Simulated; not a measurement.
A periodic structure is given below.

```
Mn Pt
1.0
     2.93614    0.00000    0.00000
     0.00000    2.93614    0.00000
     0.00000    0.00000    3.50947
Mn Pt
1 1
Cartesian
  0.0000 0.0000 0.0000
  1.4681 1.4681 1.7547
```

Q: Interpret the file: composition, symmetry and coordination.

A: Chemical formula MnPt. Its lattice is primitive tetragonal, its space group P4/mmm (No. 123). Counting shared atoms by their share gives 1 Mn, 1 Pt, or 2 atoms. Mn is coordinated by eight Pt and four Mn in a distorted cuboctahedral arrangement (2.72 Å to Pt, 2.94 Å to Mn). The Pt atoms are each bonded to eight Mn and four Pt in a distorted cuboctahedral arrangement (2.72 Å to Mn, 2.94 Å to Pt). The bonds build a three-dimensional framework.

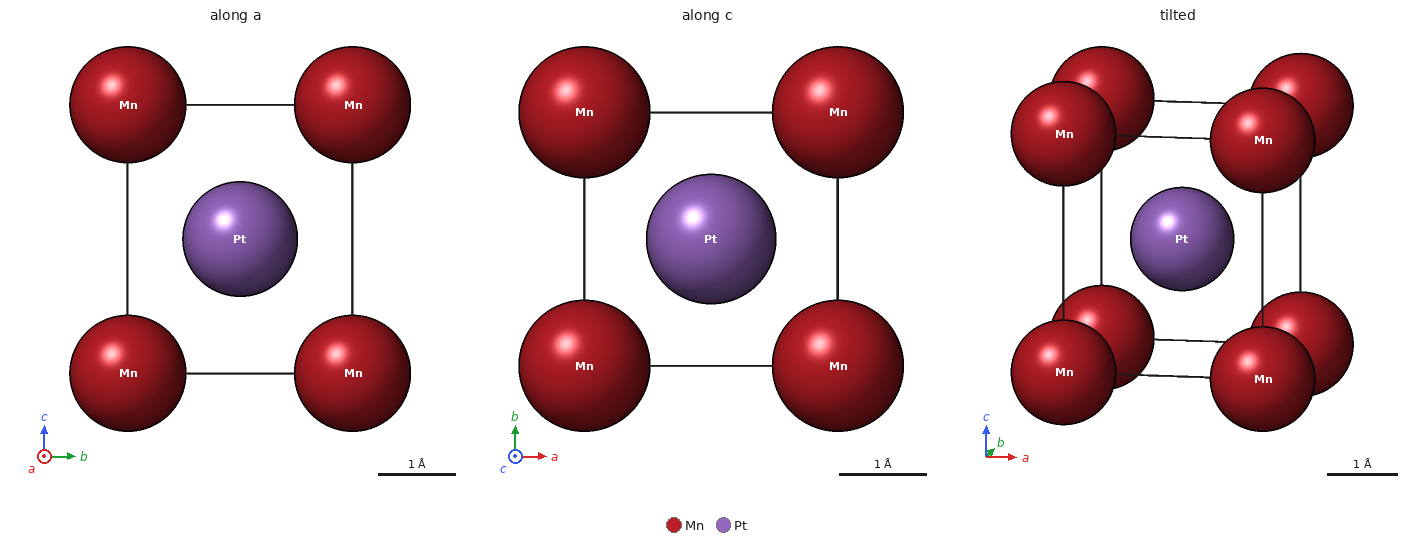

Structure drawing (spheres-only), viewed along the a axis, along the c axis and slightly off an axis. The parallelepiped is the conventional unit cell.

The structure comes from a structure as deposited in the Crystallography Open Database. Earlier steps of the study, as a rule a relaxation of our own, may have changed the cell and positions, so they can lie some per cent off the listed ones. It went into a calculation with the program.

Time and hardware: the PBE single point behind this (6 atoms in its input) needed 1.9 min on 2 threads of AMD EPYC 7B13 (Zen 3), with a peak memory of 2.1 GiB. Launch command: `dft run input.yaml --threads 2 --pin off --max-ram 5120MiB --backend cpu --events-out ev --progress --plain --runs-dir out`. The host was shared, and the program was a development build.
